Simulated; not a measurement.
Input

```
crystal:
  lattice:
    - [1.4954021916, 0.8633708578, 5.2541103959]
    - [-1.4954021916, 0.8633708578, 5.2541103959]
    - [0.0, -1.7267417157, 5.2541103959]
  atoms:
    - { symbol: Na, position: [0.5, 0.5, 0.5] }
    - { symbol: Cr, position: [0.0, 0.0, 0.0], spin: 2.72 }
    - { symbol: O, position: [0.26719628, 0.26719628, 0.26719628] }
    - { symbol: O, position: [0.73280372, 0.73280372, 0.73280372] }
basis:
  ecutwfc: 500
kpoints:
  mp_grid: { grid: [9, 9, 9] }
hamiltonian:
  xc: r2scan
scf:
  occupations: { method: gaussian, width: 0.02 }
output:
  forces: true
  stress: true
  eigenvalues: true
  populations: true
  write_density: true
  write_potential: true
  elf: true
  volumetric_format: npy
magnetization:
  spin_polarized: true
relax:
  adjacent_minimum: "off"
  f_tol: 0.005
  max_steps: 80
  cell: { stress_tol: 0.05 }
```

Command:

```sh
dft run input.yaml --threads 1 --pin off --max-ram 2560MiB --backend cpu --events-out ev --progress --plain --runs-dir out
```

Below, planes, directions and counts refer to the conventional cell (a = 2.99 Å, b = 2.99 Å, c = 15.80 Å, α = 90.00°, β = 90.00°, γ = 120.00°).

The fields are those of the run's last geometry, not of the input's.

Space group R-3m; a cell that goes back to a database of computed crystals (as listed there, or changed since), not necessarily the ambient phase; spin-polarised.

Theory: DFT r2SCAN, scalar-relativistic, plane waves, PAW.

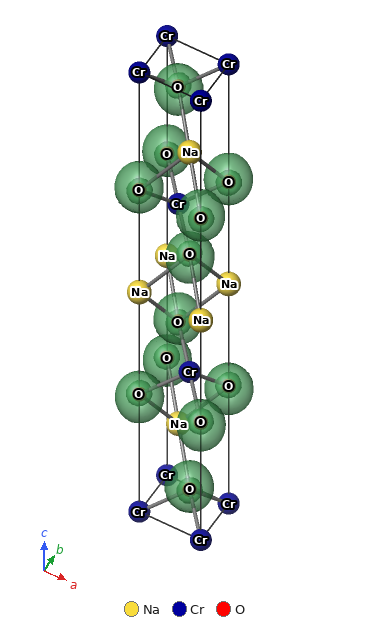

NaCrO₂. Isosurface of the electron localisation function at 0.75 (green), seen at an oblique angle. Core shells and regions of very low density are left out. Sticks mark near contacts.

What do the ELF domains correspond to?

The ELF exceeds this value in six regions wrapped around O (the valence shell of each), counted in one cell of 12 atoms. Regions shared between cells count once. Along the contacts the grid gives the following. Cr–O (2.01 Å): the ELF peaks at about 0.85 in the valence shell of O, 0.7 Å from its nucleus, and is about 0.20 at the midpoint (no shared electron pair shows on this line). Na–O (2.35 Å): the ELF is about 0.15 at the midpoint: a closed-shell, largely ionic contact.

Metal or insulator at this level of theory?

It is gapped, with a Kohn–Sham gap of 2.5 eV at the computed k-points, an upper bound to the gap of this method.

The r2SCAN cell relaxation behind this (4 atoms in its input) took 1.7 min of wall time on one thread of Arm Neoverse V1. The host was shared, so the time is rough. The program was a development build.
